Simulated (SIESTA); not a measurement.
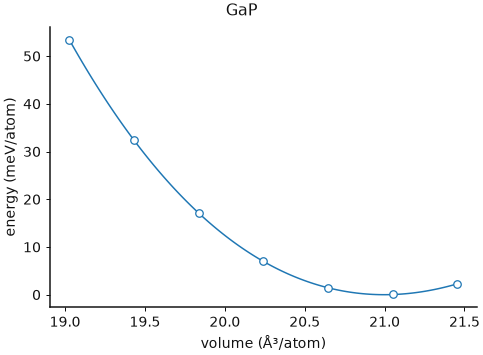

The figure shows the energy against volume for GaP, space group F-43m (No. 216).

Structure:
```yaml
crystal:
  lattice:
    - [0.00000, 2.72525, 2.72525]
    - [2.72525, 0.00000, 2.72525]
    - [2.72525, 2.72525, 0.00000]
  atoms:
    - { symbol: Ga, position: [0.00000, 0.00000, 0.00000] }
    - { symbol: P, position: [0.75000, 0.75000, 0.75000] }
```

Method: DFT in numerical atomic orbitals with pseudopotentials, no spin polarisation; energies at scaled volumes of the given cell, shape and fractions fixed, counted from the fit's minimum, third-order Birch-Murnaghan fit (SIESTA 5.4.2). Level: PBE.

k mesh 8×8×8; occupations Fermi–Dirac; smearing width 0.05 eV; potentials PseudoDojo 0.4 standard, converted to PSML, two zetas on semicore shells; program settings basis DZP, mesh cutoff 800 Ry.

From this curve and the settings, what does the calculation give for the pressure at the same points?

The pressure falls from 9.52 GPa at volume 19.03 Å³/atom to −1.53 GPa at 21.45 Å³/atom, and changes sign near 21.02 Å³/atom.

```json
{"volume (Å³/atom)": "19.03", "pressure (GPa)": "9.52"}
{"volume (Å³/atom)": "19.43", "pressure (GPa)": "7.16"}
{"volume (Å³/atom)": "19.84", "pressure (GPa)": "5.00"}
{"volume (Å³/atom)": "20.24", "pressure (GPa)": "3.08"}
{"volume (Å³/atom)": "20.65", "pressure (GPa)": "1.40"}
{"volume (Å³/atom)": "21.05", "pressure (GPa)": "-0.13"}
{"volume (Å³/atom)": "21.45", "pressure (GPa)": "-1.53"}
```

Note: mulliken charges mean little with such far-reaching orbitals.

Timing: a run of the PBE equation of state behind this (2 atoms in its input) needed 6.4 min on one thread of Arm Neoverse V2. The host was shared with other jobs.
